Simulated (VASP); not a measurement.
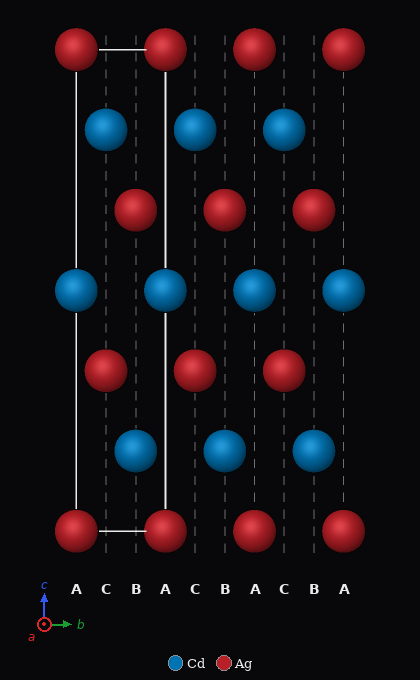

Projection along an edge of the hexagonal mesh, stacking direction c upwards. The dashed lines mark the three columns A (0, 0), B (1/3, 2/3) and C (2/3, 1/3). The sequence starts with the first layer at or above the cell's origin.

CdAg: coordinates from a relaxation with VASP Kohn-Sham DFT of a periodic cell, r2SCAN, VASP PAW PBE potentials, recommended (VASP 6.6.1).

### Give the sequence of layers in one repeat, with element and column.

Ag(A) – Cd(B) – Ag(C) – Cd(A) – Ag(B) – Cd(C) (six layers in 14.22 Å).

### Taking all atoms as equal spheres, what packing is it?

As equal spheres, ABCABC: cubic close packing.

Run time: the r2SCAN cell relaxation behind this (2 atoms in its input) took 32 min on one MPI rank of AMD EPYC 9R45 (Zen 5). Launch command: `mpirun -np 1 vasp_std > vasp.out`. The host was shared with other jobs.
